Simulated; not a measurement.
**Single-point calculation, with input and output: TiSi**

The run: single-point calculation of TiSi (Cmmm, 2 atoms in the cell). Method and program: DFT r2SCAN, scalar-relativistic, plane waves, PAW, no spin polarisation.

The structure derives from a Materials Project entry. Figures and captions count atoms from 1; the log counts them from 0 in places.

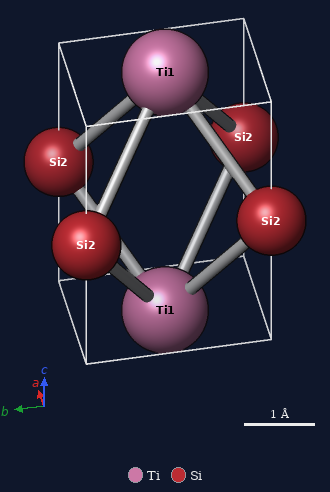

**Figure 1.** The structure (ball-and-stick view of the cell of the calculation, seen at an oblique angle; atoms are numbered from 1 in the order of the input). An atom can appear more than once, as a periodic image.

Results in brief:

| quantity | value |
| --- | --- |
| outcome | converged |
| space group (tolerance 0.01 Å) | Cmmm (65) |
| electrons treated | 16 |
| free energy | −3144.5127 eV |
| Fermi energy | 13.423 eV |
| gap on the k-point mesh | none (metallic) |
| pressure | −1.86 GPa |
| largest force (length of the vector) | under 0.001 eV/Å |
| hardware | 1 thread of Intel Xeon @ 2.50GHz (Skylake/Cascade Lake), 192 GiB of memory available, shared host |
| wall time | 48 s |
| peak memory | 0.66 GiB |

The input:
```yaml
crystal:
  lattice:
    - [1.816178, -2.117624, 0.0]
    - [1.816178, 2.117624, 0.0]
    - [0.0, 0.0, 3.803934]
  atoms:
    - { symbol: Ti, position: [0.5, 0.5, 0.0] }
    - { symbol: Si, position: [0.0, 0.0, 0.5] }
basis:
  ecutwfc: 500
kpoints:
  mp_grid: { grid: [18, 18, 12] }
hamiltonian:
  xc: r2scan
scf:
  occupations: { method: gaussian, width: 0.15 }
output:
  forces: true
  stress: true
  eigenvalues: true
  write_density: true
  write_potential: true
  elf: true
  volumetric_format: npy
```

Run as:
```bash
dft run input.yaml --threads 1 --pin off --max-ram 2560MiB --backend cpu --events-out ev --progress --plain --runs-dir out
```

What the program printed:
```
Engine: dft, x86_64-unknown-linux-gnu
Pseudopotentials: kind: paw
Pseudopotential: Ti, paw, valence charge 12, recommended cutoff 500 eV (meta_gga), Ti.paw
Pseudopotential: Si, paw, valence charge 4, recommended cutoff 500 eV (meta_gga), Si.paw
Functional definition: r2SCAN
  parameter k0 = 0.174
  parameter k1 = 0.065
  parameter a1 = 4.9479
  exchange = r2scan_x(k0 = k0, k1 = k1, a1 = a1)
  correlation = r2scan_c
Crystal: 2 atoms, lattice volume = 29.260 Å³
Basis set: ecut = 500 eV, 741 PW (Γ), exchange–correlation on 96×96×120 points (64 copies of the dense FFT grid, shifted against one another)
Bands: 12, of which v1, the nominal top of the filled ones, is band 8 counted from 1 (7 counted from 0)
Symmetry: 8 space group operations
Space group: Cmmm (ITA 65), of the structure as read, at distance tolerance 3.1e-5 Å
k-points: 637 of 3888
Non-local potential: Ti, projectors of the file, l = 0: 3, l = 1: 2, l = 2: 3, l = 3: 1
Non-local potential: Si, projectors of the file, l = 0: 2, l = 1: 2, l = 2: 2
PAW form: soft (Blöchl's): semilocal exchange-correlation on the pseudo side does not see the compensation charge
PAW frozen core: Ti, regenerated for the run's functional (the file was generated under x = pbe(κ = 0.804, μ = 0.2195149727645171), c = pbe(β = 0.06672455060314922))
PAW frozen core: Si, regenerated for the run's functional (the file was generated under x = pbe(κ = 0.804, μ = 0.2195149727645171), c = pbe(β = 0.06672455060314922))
PAW one-centre angular grid: Ti, 590 points (default); XC on 160 Gauss nodes
PAW one-centre angular grid: Si, 302 points (default); XC on 160 Gauss nodes
Initial density: superposition of atomic densities (neutral atoms: chi_scale 0, normalization atom), corrected by the library's trained network
Initial wavefunctions: pseudopotential atomic-orbital guess
Functional: x = r2scan, c = r2scan; τ floored in thin density (d = 2e-4 eV/Å³)
SCF iter   1: F=—  HF=-3144.473350 eV  |F-HF|=—  |Δ(HF+E_count)|=         —  Δρ=1.36e-2  dr2=5.18e-2  dr2_τ=2.16e-2  ethr=1.77e-3  ⟨swp⟩=5.0  Hψ=42635  notcnv=0
preconditioner: auto → none  [metal: Δε(μ)=0.009 eV  Ē_g=6.742 eV  σ=0.150 eV  W_gap=0.03  n_scr=6 (ndim 8)  ℏωp=19.4 eV  f_vac=0.000  D(μ)=0.98/eV (n_scr^D=6)  sad-step TF]
SCF iter   2: F=—  HF=-3144.511707 eV  |F-HF|=—  |Δ(HF+E_count)|=   3.84e-2  Δρ=4.35e-3  dr2=3.51e-3  dr2_τ=7.64e-4  ethr=3.24e-4  ⟨swp⟩=2.8  Hψ=19667  notcnv=0  defer=1
SCF iter   3: F=—  HF=-3144.512324 eV  |F-HF|=—  |Δ(HF+E_count)|=   6.17e-4  Δρ=1.97e-3  dr2=6.83e-4  dr2_τ=4.48e-5  ethr=2.20e-5  ⟨swp⟩=2.1  Hψ=10450  notcnv=0  defer=1
SCF iter   4: F=—  HF=-3144.512739 eV  |F-HF|=—  |Δ(HF+E_count)|=   4.15e-4  Δρ=7.75e-4  dr2=2.66e-4  dr2_τ=1.36e-5  ethr=4.27e-6  ⟨swp⟩=2.5  Hψ=12042  notcnv=0  defer=1
SCF iter   5: F=—  HF=-3144.512709 eV  |F-HF|=—  |Δ(HF+E_count)|=   3.06e-5  Δρ=1.27e-4  dr2=1.79e-6  dr2_τ=2.32e-7  ethr=1.66e-6  ⟨swp⟩=2.2  Hψ=9432  notcnv=0  defer=1
SCF iter   6: F=—  HF=-3144.512711 eV  |F-HF|=—  |Δ(HF+E_count)|=   1.88e-6  Δρ=1.63e-5  dr2=4.23e-8  dr2_τ=2.41e-9  ethr=6.25e-10  ⟨swp⟩=5.9  Hψ=44987  notcnv=0
SCF iter   7: F=-3144.512711 eV  HF=-3144.512711 eV  |F-HF|=1.47e-9  |Δ(HF+E_count)|=   1.08e-8  Δρ=3.72e-6  dr2=1.71e-9  dr2_τ=6.01e-11  ethr=2.64e-10  ⟨swp⟩=4.9  Hψ=37776  notcnv=0
SCF 1 converged in 7 iterations: F = -3144.512711 eV  dr2 = 1.71e-9
  greatest PAW one-centre occupation: 1.002 electrons in one spin orbital (limit 2), on the Ti atom at site 0 (counted from 0), in its partial waves of l = 1
SCF converged after 7 iterations
Free energy (F): -3144.512711 eV
Harris-Foulkes:  -3144.512711 eV  (|F-HF|=1.47e-9)
Internal energy: -3144.501304 eV  (E = F + TS)
E sigma→0 (E₀):  -3144.507007 eV
Entropy (-TS):   -0.011407 eV (-5.703 meV/atom)
Fermi energy:    13.423415 eV
--- Per-component energies (eV) ---
  E_band       = -142.805782
  E_kinetic    = 316.870883
  E_local      = -955.278902  (includes V_loc(G=0)·N_el)
  E_nonlocal   = 32.219563
  E_hartree    = 410.624385
  E_xc         = -146.350393
  E_vxc        = -185.672396  (∫ρ·V_xc dr)
  E_paw        = -1576.719592  (= ΣΔE_a)
  E_vpaw       = -183.521144  (= ΣTr[D̂ρ^β])
  E_aug_tail   = 0.000099  (compensation charges beyond the density's cutoff)
  E_vtau       = 11.326996  (kinetic-family band-sum trace: ∫τ·v_τ [+ j·A + Jᵃ·Aᵃ] dr)
  E_ewald      = -1225.537457
  E_core_change = -0.329890  (= ΣΔE_core)
  E_smearing   = -0.011407  (= −TS)
  E_closure    = -0.000000  (closes the sum)
  Σ components = -3144.512711   (vs F -3144.512711, Δ=0.00e0)
--- Forces (eV/Å), atoms counted from 1 ---
  atom   1  Ti     0.00000000     0.00000000     0.00000000
  atom   2  Si     0.00000000     0.00000000     0.00000000
  max |Σ_I F_I| component: 1.28e-29 eV/Å
--- Stress (GPa, compression-positive) ---
       -1.630142       0.000000       0.000000
        0.000000      -2.661055       0.000000
        0.000000       0.000000      -1.293875
  P = ⅓ Tr σ = -1.8617 GPa (-18.617 kbar)
--- Band table (eV; the first three rows and the last of 637) ---
  k-point 0: bands = ["-45.6676", "-21.0337", "-20.5926", "-20.4890", "0.9574", "10.8731", "11.5076", "12.1297", "15.2187", "16.0050", "16.6466", "18.8858"]
  k-point 1: bands = ["-45.6675", "-21.0368", "-20.5925", "-20.4889", "1.0269", "10.1803", "12.0885", "12.1496", "15.1101", "15.9466", "16.6530", "19.0935"]
  k-point 2: bands = ["-45.6671", "-21.0453", "-20.5921", "-20.4886", "1.2284", "9.1980", "12.2049", "12.7650", "14.8535", "15.8000", "16.6701", "19.6417"]
  k-point 636: bands = ["-45.5252", "-21.0677", "-20.9840", "-20.9229", "8.2548", "9.4331", "9.8148", "10.2372", "15.7520", "15.9895", "16.1166", "17.6611"]
```

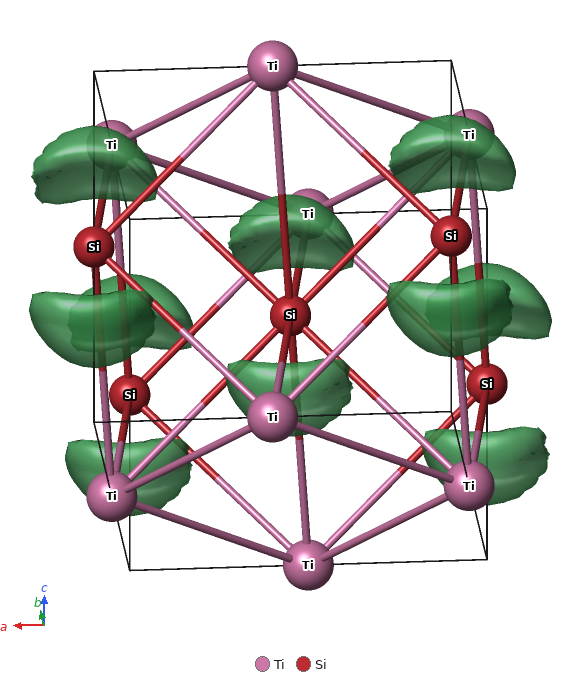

**Figure 2.** Isosurface of the ELF at 0.75 (green), seen at an oblique angle. Core shells and regions of very low density are left out. Sticks mark near contacts. The outline is the cell set on symmetry axes. Profiles from the grid: Ti–Si (2.63 Å): the ELF is about 0.40 at the midpoint. Ti–Ti (2.79 Å): the ELF is about 0.35 at the midpoint; no shared electron pair. The plotted fields are those of the smooth pseudo-waves, so they aren't physical inside the PAW spheres.

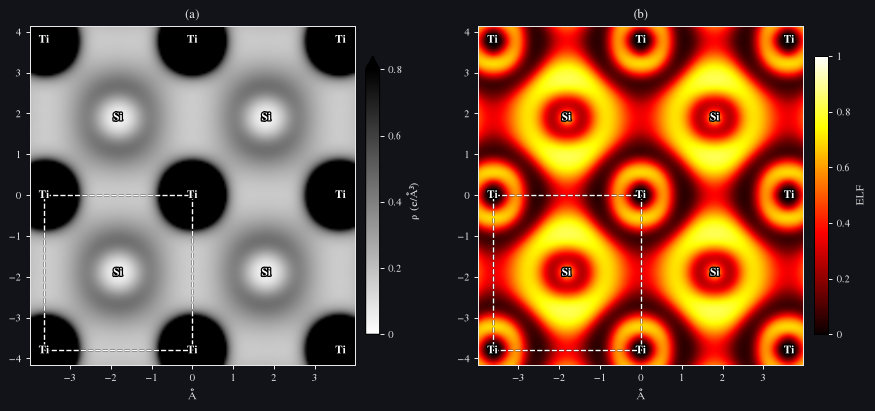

**Figure 3.** (a) valence charge density (pseudo); (b) ELF on the (010) plane of the conventional cell. Ti–Si (2.63 Å): the density is about 0.29 e/Å³ at the midpoint; the ELF is about 0.40 at the midpoint. Away from the nuclei the density in this plane falls to 0.16 e/Å³ at its lowest. The strong features right at Ti lie inside the PAW spheres (semicore, d or f shells) and say nothing about bonding.
